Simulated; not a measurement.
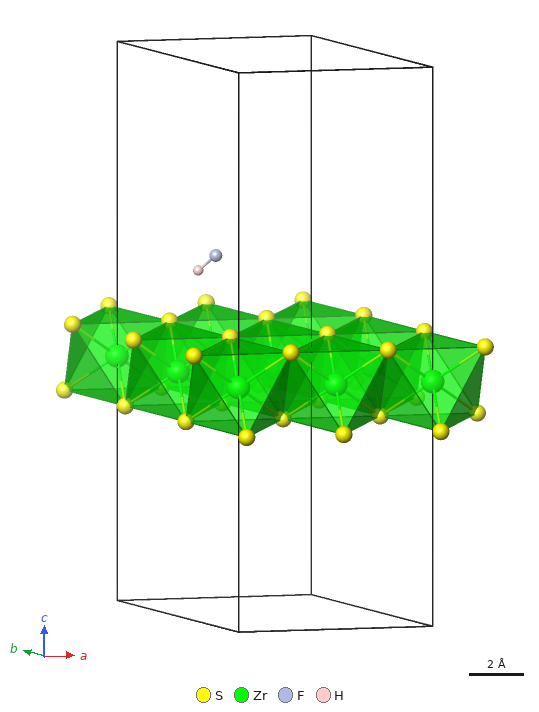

The image is a polyhedral drawing of a crystal, viewed from the side at a slight tilt. The parallelepiped is the simulation cell. A few atoms beyond the faces are included.

Zr4HS8F, a = 7.27 Å, b = 7.27 Å, c = 21.17 Å, α = 90.00°, β = 90.00°, γ = 120.00°.

All computed values are from DFT PBE+D3(BJ), scalar-relativistic, plane waves, PAW. Settings: a kinetic-energy cutoff of 420 eV, a 3×3×1 k-point mesh, Gaussian smearing of 0.05 eV, no spin polarisation.

**How large a gap does the method give, if there is one?**

A semiconductor at this level, with a gap of 1.03 eV on the k-mesh (the true edges may lie between mesh points, so the gap can be somewhat smaller).

Origin of the cell: a structure based on an entry of the Crystallography Open Database, from which, or from its relaxed cell, a slab was cut and an adsorbate added. The atoms were relaxed in a fixed cell with the program, DFT PBE+D3(BJ), scalar-relativistic, plane waves, PAW, but for four held in place.

Cost: the PBE+D3(BJ) relaxation behind this (14 atoms in its input) needed 4.5 min on 2 threads of Arm Neoverse V2, with a peak memory of 1.2 GiB. The command was `dft run input.yaml --threads 2 --pin off --max-ram 6144MiB --backend cpu --events-out ev --progress --plain --runs-dir out`. The host was shared, and the program was a development build.
